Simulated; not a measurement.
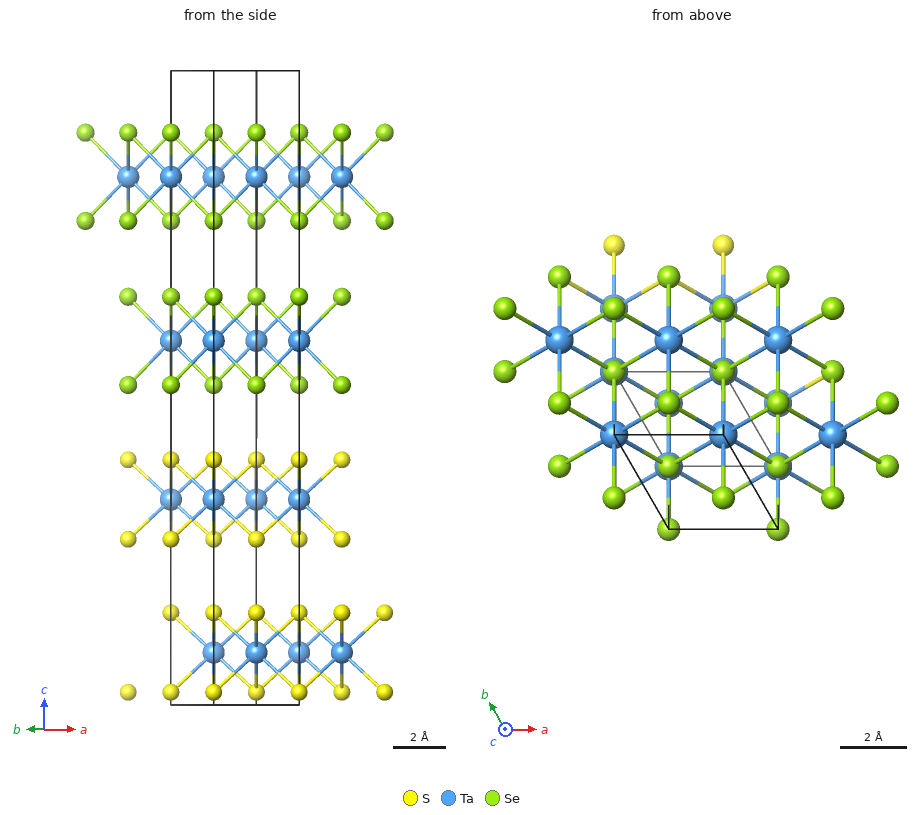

A ball-and-stick picture of a periodic stack of two materials, seen from the side and from above; the box is the simulation cell in a reduced setting, and 2×2 cells are drawn in the plane (a layer on the cell's face shows at both ends).

### Give the two components and their Miller indices.

TaS2 (0 0 1) (R-3m, 6 atoms) and TaSe2 (0 0 1) (R-3m, 6 atoms).

### Give the in-plane cell and the period of the stack.

The in-plane vectors are 3.33 and 3.33 Å long, those of TaS2, to which TaSe2 is strained; the stack repeats after 24.7 Å.

The atoms and the stacking vector were relaxed with DFT PBE+D3(BJ), scalar-relativistic, plane waves, PAW, the in-plane cell held. The two parents, named as they started, are listed structures, not always the stable forms, and thin layers can change their stacking on relaxation.

Cost: the PBE+D3(BJ) cell relaxation behind this (12 atoms in its input) took 7.2 min on one thread (processor not recorded). The program was a development build.
